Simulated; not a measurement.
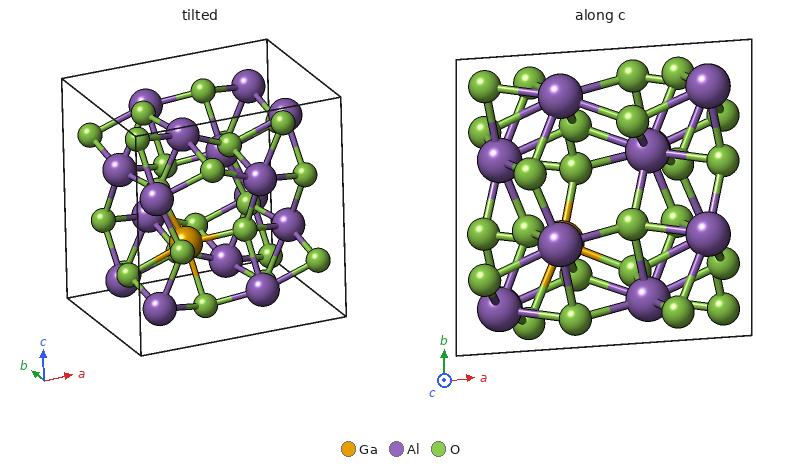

This ball-and-stick model is shown slightly off an axis and along the c axis. One simulation cell is framed, with atoms on its boundary repeated.

- The solid is Al$_{15}$GaO$_{24}$.
- It is rhombohedral (trigonal R), space group R3 (No. 146).
- It has 40 atoms to the cell (15 Al, 1 Ga, 24 O).
- The Ga atoms are each bonded to six O in a distorted octahedral arrangement. The neighbours of Al are six O in a distorted octahedral arrangement. Some metal-metal contacts may not be counted.
- With all contacts inside bonding distance counted, the coordination numbers are O 4. Some metal-metal contacts may not be counted.
- The bonds build a three-dimensional framework.

Its origin is a structure as deposited in the Crystallography Open Database, repeated into a supercell with a point defect put in. The atoms were relaxed in a fixed cell with the program, DFT, PBE, plane-wave PAW, scalar-relativistic, frozen cores.

At this level of theory the cell isn't at rest (compressed, at 10 GPa), so its distances can differ from those at equilibrium, the more so the softer the solid.

Run time: the run behind this (40 atoms in its input) took 22 s of wall time on 4 threads of AMD EPYC 9R45 (Zen 5), with a peak memory of 1.7 GiB. Launch command: `dft run input.yaml --threads 4 --pin off --max-ram 8192MiB --backend cpu --events-out ev --progress --plain --runs-dir out`. The host was shared, and the program was a development build.
